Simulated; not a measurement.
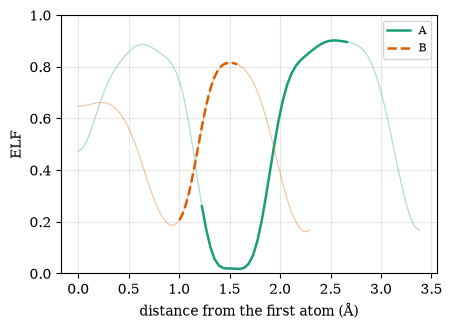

*K$_{2}$PtCl$_{6}$. ELF along straight lines between neighbouring atoms. Thin, pale parts lie inside the atomic spheres.*

Space group Fm-3m; not relaxed (largest force 0.5 eV/Å); computed pressure about 3 GPa in this cell.

These are results of DFT, PAW plane waves, r2SCAN, not measurements.

Core electrons are frozen (PAW), and the valence fields are smoothed inside the atomic spheres.

```cif
data_structure
_symmetry_space_group_name_H-M 'P 1'
_symmetry_Int_Tables_number 1
_cell_length_a 9.5585
_cell_length_b 9.5585
_cell_length_c 9.5585
_cell_angle_alpha 90.000
_cell_angle_beta 90.000
_cell_angle_gamma 90.000
_cell_volume 873.31
loop_
_atom_site_label
_atom_site_type_symbol
_atom_site_fract_x
_atom_site_fract_y
_atom_site_fract_z
_atom_site_occupancy
K1 K 0.25000 0.25000 0.25000 1
K2 K 0.75000 0.75000 0.25000 1
K3 K 0.75000 0.25000 0.75000 1
K4 K 0.25000 0.75000 0.75000 1
K5 K 0.75000 0.25000 0.25000 1
K6 K 0.25000 0.75000 0.25000 1
K7 K 0.25000 0.25000 0.75000 1
K8 K 0.75000 0.75000 0.75000 1
Pt1 Pt 0.00000 0.00000 0.00000 1
Pt2 Pt 0.50000 0.50000 0.00000 1
Pt3 Pt 0.50000 0.00000 0.50000 1
Pt4 Pt 0.00000 0.50000 0.50000 1
Cl1 Cl 0.23973 0.00000 0.00000 1
Cl2 Cl 0.73973 0.50000 0.00000 1
Cl3 Cl 0.73973 0.00000 0.50000 1
Cl4 Cl 0.23973 0.50000 0.50000 1
Cl5 Cl 0.00000 0.23973 0.00000 1
Cl6 Cl 0.50000 0.73973 0.00000 1
Cl7 Cl 0.50000 0.23973 0.50000 1
Cl8 Cl 0.00000 0.73973 0.50000 1
Cl9 Cl 0.76027 0.00000 0.00000 1
Cl10 Cl 0.26027 0.50000 0.00000 1
Cl11 Cl 0.26027 0.00000 0.50000 1
Cl12 Cl 0.76027 0.50000 0.50000 1
Cl13 Cl 0.50000 0.26027 0.00000 1
Cl14 Cl 0.00000 0.76027 0.00000 1
Cl15 Cl 0.00000 0.26027 0.50000 1
Cl16 Cl 0.50000 0.76027 0.50000 1
Cl17 Cl 0.00000 0.00000 0.23973 1
Cl18 Cl 0.50000 0.50000 0.23973 1
Cl19 Cl 0.50000 0.00000 0.73973 1
Cl20 Cl 0.00000 0.50000 0.73973 1
Cl21 Cl 0.50000 0.00000 0.26027 1
Cl22 Cl 0.00000 0.50000 0.26027 1
Cl23 Cl 0.00000 0.00000 0.76027 1
Cl24 Cl 0.50000 0.50000 0.76027 1
```

### Which curve belongs to which contact (K–Cl and Pt–Cl)? The first atom named is at distance zero.

Curve A: K–Cl (3.38 Å): the ELF is about 0.05 at the midpoint: a closed-shell, largely ionic contact. Curve B: Pt–Cl (2.29 Å): the ELF peaks at about 0.80 in the valence shell of Cl, 0.8 Å from its nucleus, and is about 0.40 at the midpoint.

Timing: the run behind this (9 atoms in its input) took 73 s of wall time on one thread (processor not recorded). The program was a development build.
